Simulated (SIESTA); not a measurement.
# Energy of SnO2 along an even scaling of the cell

System: SnO2 (Pnnm, 6 atoms in the cell).
Method: Kohn-Sham DFT of a periodic cell, LDA, PseudoDojo 0.4 standard, converted to PSML, no spin polarisation (SIESTA 5.4.2).

The 7 runs differ only in the geometry, by an even scaling of the cell at fixed fractional positions. The structure derives from a Materials Project entry.

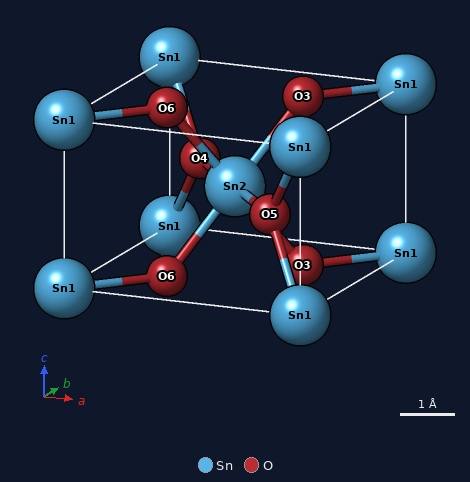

Figure 1. The structure of run 4 (ball-and-stick view of the cell of the calculation, seen slightly off an axis; atoms are numbered from 1 in the order of the input). An atom can appear more than once, as a periodic image.

## Input of run 4
```
SystemName                      SnO2
SystemLabel                     SnO2
NumberOfSpecies                 2
NumberOfAtoms                   6
%block ChemicalSpeciesLabel
  1  50 Sn
  2   8 O
%endblock ChemicalSpeciesLabel

LatticeConstant                 1.0 Ang
%block LatticeVectors
     4.7880040000     0.0000000000     0.0000000000
     0.0000000000     4.8665820000     0.0000000000
     0.0000000000     0.0000000000     3.2408980000
%endblock LatticeVectors
AtomicCoordinatesFormat         Fractional
%block AtomicCoordinatesAndAtomicSpecies
     0.0000000000     0.0000000000     0.0000000000  1  Sn
     0.5000000000     0.5000000000     0.5000000000  1  Sn
     0.7081450000     0.6789580000     0.0000000000  2  O
     0.2081450000     0.8210420000     0.5000000000  2  O
     0.7918550000     0.1789580000     0.5000000000  2  O
     0.2918550000     0.3210420000     0.0000000000  2  O
%endblock AtomicCoordinatesAndAtomicSpecies

%block kgrid.MonkhorstPack
    4   0   0  0.0
    0   4   0  0.0
    0   0   6  0.0
%endblock kgrid.MonkhorstPack
XC.Functional                   LDA
XC.Authors                      PW92
PAO.BasisSize                   DZP
PAO.EnergyShift                 0.003 Ry
Mesh.Cutoff                     800 Ry
OccupationFunction              FD
ElectronicTemperature           0.05 eV
MaxSCFIterations                120
SCF.MustConverge                false
SCF.Mixer.Method                Pulay
SCF.Mixer.Weight                0.25
SCF.Mixer.History               8
SCF.DM.Tolerance                5.0e-05
SCF.H.Tolerance                 1.0e-03 eV
WriteForces                     true
Charge.Mulliken                 end
%block PAO.Basis
  Sn 4
  n=5 0 2
    6.393 0.000
  n=5 1 2
    8.565 0.000
  n=4 2 2
    3.767 0.000
  n=5 2 1
    8.565
%endblock PAO.Basis
```

Command:
```bash
siesta < SnO2.fdf > SnO2.out 2>&1
```

Lattice vectors (Å) and fractional positions of run 4:
```
   4.788004    0.000000    0.000000
   0.000000    4.866582    0.000000
   0.000000    0.000000    3.240898
Sn  0.000000  0.000000  0.000000
Sn  0.500000  0.500000  0.500000
O   0.708145  0.678958  0.000000
O   0.208145  0.821042  0.500000
O   0.791855  0.178958  0.500000
O   0.291855  0.321042  0.000000
```

Run 5 differs from it as follows:
```diff
-     4.7880040000     0.0000000000     0.0000000000
-     0.0000000000     4.8665820000     0.0000000000
-     0.0000000000     0.0000000000     3.2408980000
+     4.8197135599     0.0000000000     0.0000000000
+     0.0000000000     4.8988119591     0.0000000000
+     0.0000000000     0.0000000000     3.2623615262
```

## Results, with one run withheld

| run | volume per atom (Å³) | free energy per atom, from the lowest run given (meV) | pressure (GPa) | gap on the mesh (eV) |
| --- | --- | --- | --- | --- |
| 1 | 11.831 | 6.17 | 6.34 | 1.10 |
| 2 | 12.083 | 0.00 | 1.63 | 0.88 |
| 3 | 12.334 | 0.77 | −2.52 | 0.69 |
| 4 | 12.586 | 7.65 | −6.18 | 0.54 |
| 5 | 12.838 | ? | ? | ? |
| 6 | 13.090 | 36.88 | −12.15 | 0.35 |
| 7 | 13.341 | 57.98 | −14.64 | 0.29 |

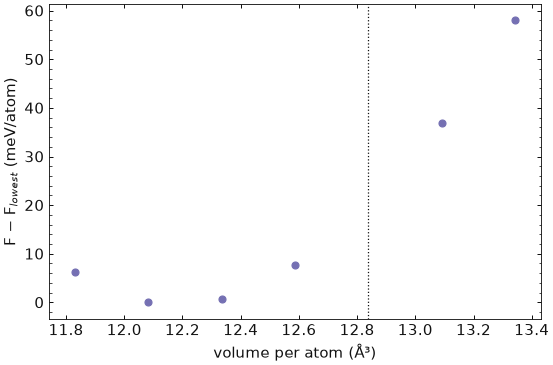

Figure 2. Free energy per atom of the runs given; the dotted line marks run 5.

Estimate the energy of run 5 from the others.

A cubic polynomial in V^(−2/3) (the Birch–Murnaghan form), fitted to the 6 runs given, misses them by at most 0.01 meV per atom. With x = V^(−2/3) − 0.18541 Å⁻², it reads F = 5.4769 − 3364.2 x + 4.7111e+05 x² + 1.4263e+06 x³ (meV per atom). At run 5 it gives 19.89 meV per atom, and the run itself gives 19.92. The slope of the fit gives a pressure −dF/dV of −9.36 GPa there, and the run prints −9.36 GPa. The fit has its minimum at 12.178 Å³ per atom, where V d²F/dV² gives 203 GPa. Cell shape and fractional positions are held, so this is the stiffness under even scaling; the relaxed bulk modulus wasn't computed. The gap on the mesh goes, without turning, from 1.10 eV in run 1 to 0.29 eV in run 7; run 5 has 0.45 eV. These are gaps of this functional on this mesh, which can miss the band edges; they aren't the measured gap.

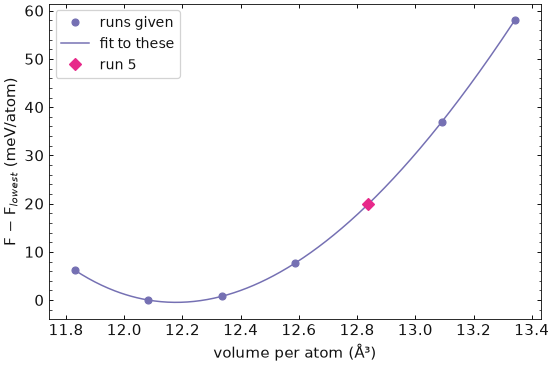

Figure 3. The fit and the withheld run.

## Some lines of the output (run 5)
```
[...]
outcell: Cell volume (Ang**3)        :     77.0272
stepf: Fermi-Dirac step function
siesta: Etot    =     -6063.765282
siesta: FreeEng =     -6063.765282
        iscf     Eharris(eV)        E_KS(eV)     FreeEng(eV)     dDmax    Ef(eV) dHmax(eV)
siesta: E_KS(eV) =            -6072.4191
siesta: E_KS - E_eggbox =     -6072.4191
siesta: Etot    =     -6072.419106
siesta: FreeEng =     -6072.419397
siesta:         Fermi =      -7.171425
siesta: Cell volume =         77.027195 Ang**3
    Orbital volume contribution        =           4.010179 eV
```

Notes: Points of doubt noted for this run: mulliken charges of long orbitals. With a small basis of atomic orbitals these values can differ much from converged plane-wave results.

Timing: 7 timed runs behind this (LDA single point; inputs of 6 atoms) needed 1.9 to 2.3 min of wall time each (median 2.1 min), on one thread of Arm Neoverse V2. Launch command of the longest: `siesta SnO2.fdf > SnO2.out 2>&1`. The hosts were shared with other jobs, which can slow a run.
